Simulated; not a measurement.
System: substitution (removed In, added Zn) in InP.

Structure:
```
CELL_PARAMETERS angstrom
0.00000 2.91400 2.91400
2.91400 0.00000 2.91400
2.91400 2.91400 0.00000
ATOMIC_POSITIONS crystal
In 0.00000 0.00000 0.00000
P 0.75000 0.75000 0.75000
```

Computed with an electronic-structure code: charge states of a point defect in a periodic supercell, each relaxed, energies over the elements' standard states with the Fermi level at the host's valence band top, point-charge and potential alignment terms added, no band filling term, levels over that top; plane waves with PAW datasets; energies extrapolated to zero smearing. Level: LDA, allowed.

host atoms in supercell 32; wave cutoff 420 eV; k mesh 2×2×2; occupations Gaussian; smearing width 0.01 eV; k shift (0.5, 0.5, 0.5) (mesh steps); start displacement 0.06 Å; defect kind substitution; removed element In; added element Zn; defect place (0, 0, 0) (fraction of the host cell vector); host gap 0.574 eV; static dielectric xx yy zz (14.33, 14.33, 14.33).

Predict the formation energy of each charge state against the Fermi level.

Of the charges run, −1 is the lowest at every Fermi level in the gap, so no transition level between them lies inside it. Of the charges run, the lowest is −1 at the valence band top, −1 at mid-gap and −1 at the conduction band bottom, 0.57 eV higher. With the Fermi level at mid-gap the formation energy is 0.4 eV against the elements' standard states.

| charge | formation energy with the Fermi level at the valence band top (eV) |
| --- | --- |
| 0 | 0.99 |
| −1 | 0.71 |

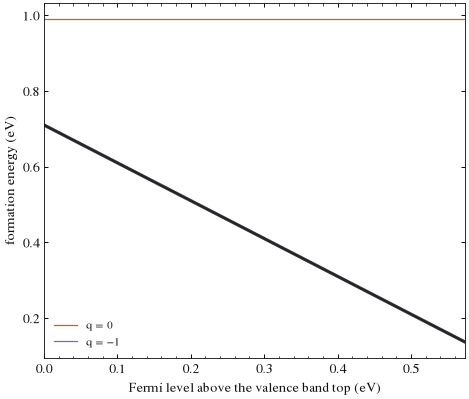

The thick line follows the lowest charge state; the axis spans the host's computed gap.

Keep in mind: charged cell in a neutralising background; coarse k mesh; narrow smearing for a metal; potential alignment in doubt; random start near the defect, other minima possible; small supercell.

Wall times with 32 atoms in the input: LDA single point, 21 s; LDA relaxation (2 runs), 2.4 to 6.5 min each. They ran on 4 threads of Intel Xeon at 2.7 GHz. Launch command: `dft run input.yaml --threads 4 --pin off --max-ram 8192MiB --backend cpu --events-out ev --progress --plain --runs-dir out`. This isn't a like-for-like benchmark. The machines were shared, so the times are rough. The program was a development build.
